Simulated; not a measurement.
System: SiC, space group P6_3mc (No. 186), 4 atoms in the cell.

```yaml
crystal:
  lattice:
    - [3.07581, 0.00000, 0.00000]
    - [-1.53790, 2.66373, 0.00000]
    - [0.00000, 0.00000, 5.04771]
  atoms:
    - { symbol: Si, position: [0.33333, 0.66667, 0.00458] }
    - { symbol: Si, position: [0.66667, 0.33333, 0.50458] }
    - { symbol: C, position: [0.33333, 0.66667, 0.38042] }
    - { symbol: C, position: [0.66667, 0.33333, 0.88042] }
```

DFT PBEsol, scalar-relativistic, plane waves, PAW, no spin polarisation, 12×12×6 k mesh, 420 eV cutoff.

Predict the main features of the band structure. The path is Γ–M–K–Γ–A–L–H–A|L–M|H–K.

A semiconductor. The gap along this path is 2.12 eV and indirect, from the valence-band top at Γ to the conduction-band bottom at K; the smallest direct gap is 3.86 eV, at M. Two bands meet at the valence-band top at Γ: it is doubly degenerate (spin aside). The next level lies only 0.11 eV lower. The top valence band spans 3.9 eV and the lowest conduction band 3.9 eV. The direct gaps are 4.74 eV at Γ, 3.86 eV at M and 6.54 eV at A.

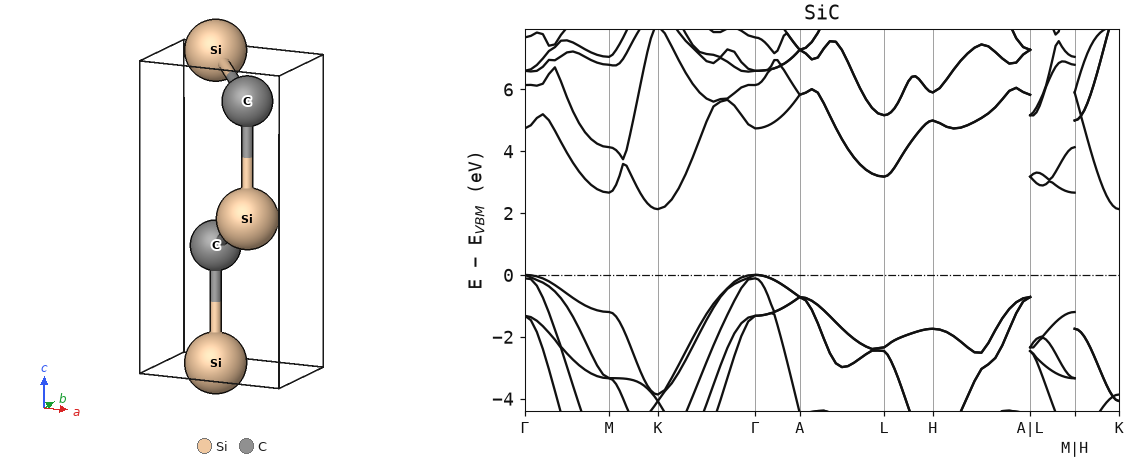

Band structure, beside the structure. Energies are counted from the top of the valence band.

The PBEsol single point behind this (4 atoms in its input) took 60 s (wall time) on one thread of Arm Neoverse V1, with a peak memory of 0.35 GiB. Command: `dft run input.yaml --threads 1 --pin off --max-ram 2560MiB --backend cpu --events-out ev --progress --plain --runs-dir out`. The host was shared with other jobs. The program was a development build.
